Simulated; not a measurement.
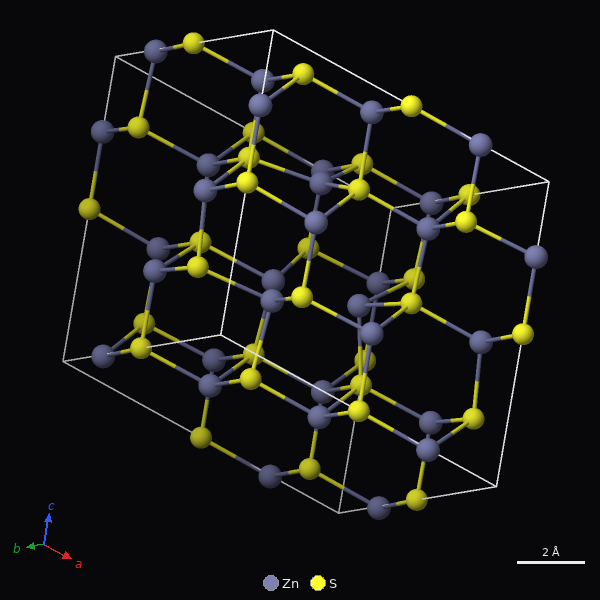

This ball-and-stick model is shown from a general direction. The supercell is outlined; an atom on or near a face, edge or corner is repeated at each equivalent position. The host is ZnS, in a cell of 32 sites, and the cell is neutral.

**Spot the defect.**

A sulfur vacancy. Around the empty site lie three Zn at about 1.9 to 2.0 Å.

Theory: DFT PBE, scalar-relativistic, plane waves, PAW. Numerical settings: a cutoff energy of 420 eV, a 2×2×2 k-point mesh, Gaussian smearing of 0.02 eV, collinear spins.

**Does the defect carry a magnetic moment?**

No net moment in this solution.

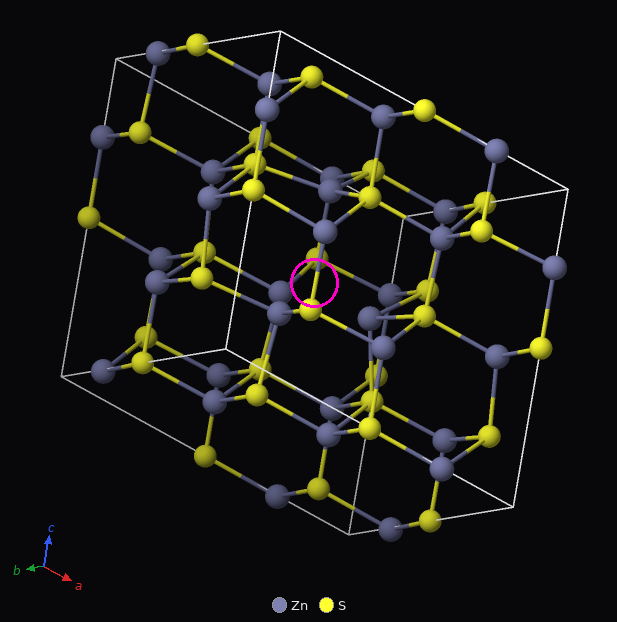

The same cell with a ring at the defect's site.

The atoms were relaxed in the host's cell with DFT PBE, scalar-relativistic, plane waves, PAW.

The PBE relaxation behind this (31 atoms in its input) took 7.3 min of wall time on 8 threads of Arm Neoverse V1, with a peak memory of 3.9 GiB. The machine was shared, so the time is rough. The program was a development build.
